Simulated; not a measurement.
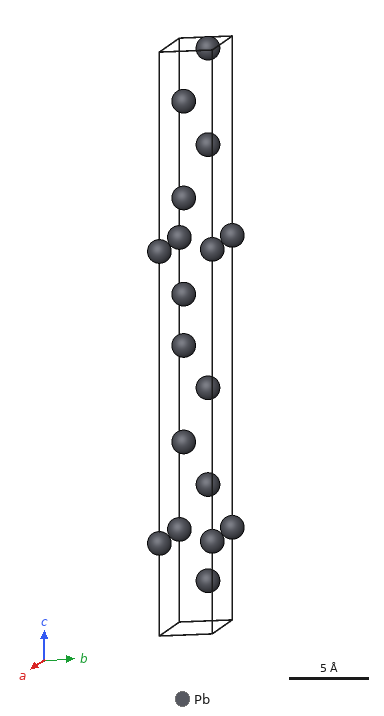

View slightly off an axis, drawn as a spheres-only model. The conventional unit cell is drawn as a box.

Question: What is the number of atoms per cell?

Answer: 12 (lead), counting shared atoms by their share.

Question: State the lattice type.

Answer: Primitive hexagonal.

Question: What is the Hermann-Mauguin symbol of the space group?

Answer: P6_3mc (No. 186).

The model was built from a structure listed in the Materials Project, with elements exchanged, so it need not be a known form of the compound. The geometry comes from a coarse first relaxation with DFT PBE, scalar-relativistic, plane waves, PAW.

Cost: the PBE cell relaxation behind this (12 atoms in its input) took 13 min of wall time on 2 threads of Arm Neoverse V2, with a peak memory of 1.1 GiB. The host was shared, so the time is rough. The program was a development build.
